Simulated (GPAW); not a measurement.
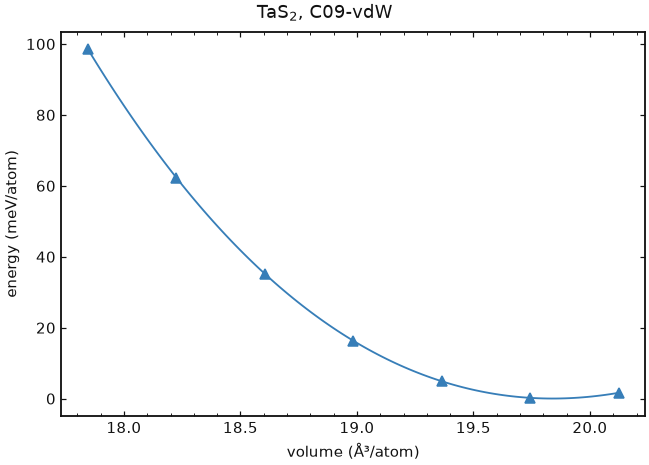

Plotted: energy against volume for TaS₂, space group P-3m1 (No. 164).

Cell as given: a = 3.350 Å, b = 3.350 Å, c = 5.860 Å, α = 90.00°, β = 90.00°, γ = 120.00°; 3 atoms.

How it was computed, with GPAW 26.7.0: PAW DFT in plane waves, on a grid or in atomic orbitals, no spin polarisation; energies at scaled volumes of the given cell, shape and fractions fixed, counted from the fit's minimum, third-order Birch-Murnaghan fit. Level: C09-vdW.

- k mesh: 7×7×4
- occupations: Fermi–Dirac
- smearing width: 0.05 eV
- potentials: GPAW PAW data sets (gpaw data 1.2.1)
- wave cutoff: 600 eV
- program settings: basis pw

**Give the fitted equation-of-state parameters.**

A third-order Birch–Murnaghan fit gives V0 = 19.84 Å³/atom, B0 = 131 GPa and B′ = 4.2.

Keep in mind: shape and atomic fractions are frozen while scaling, which makes layered, chain and framework solids too stiff.

Run time: the C09-vdW equation of state behind this (3 atoms in its input) needed 2.2 min on one thread of Arm Neoverse V2. The host was shared with other jobs.
